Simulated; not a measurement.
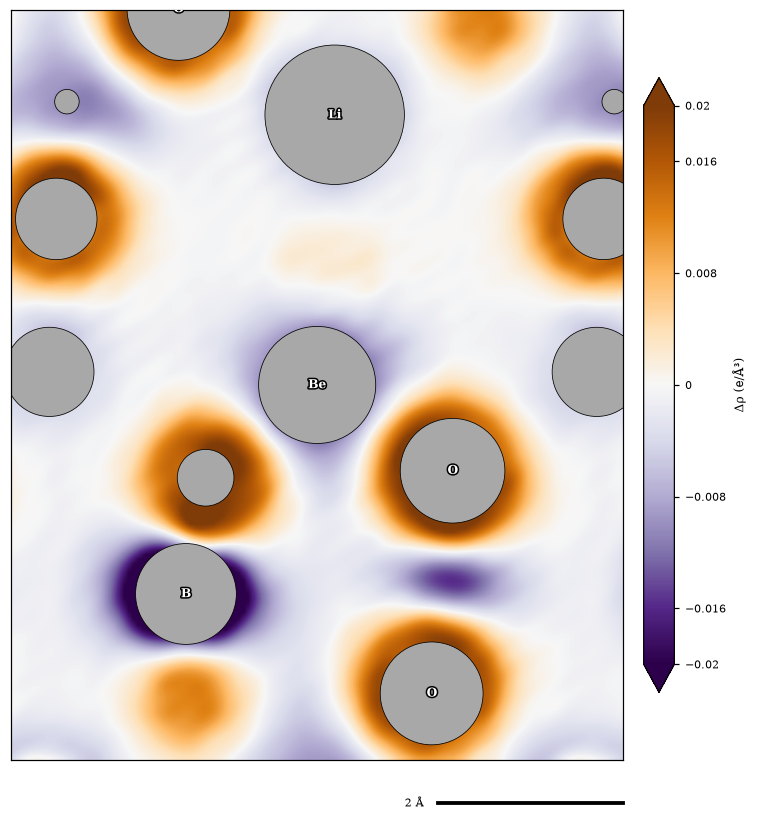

LiBeBO₃. Difference of the valence pseudo-densities of two functionals at the same geometry, on the (11̄0) plane of the calculation cell: r2SCAN less PBE.

Both computed with an electronic-structure code (plane waves, PAW), on the same k-point mesh. Grey discs cover the atomic cores.

What does the difference map show?

Answer. Against PBE, r2SCAN gives more density around O (+0.012 e/Å³ on average at 0.7 Å from the nucleus).

Of two timed runs behind this (inputs of 12 atoms), the shorter needed 44 s of wall time and the longer 74 s, on one thread of Intel Xeon Platinum 8259CL (Skylake/Cascade Lake). The hosts were shared, and the program was a development build.
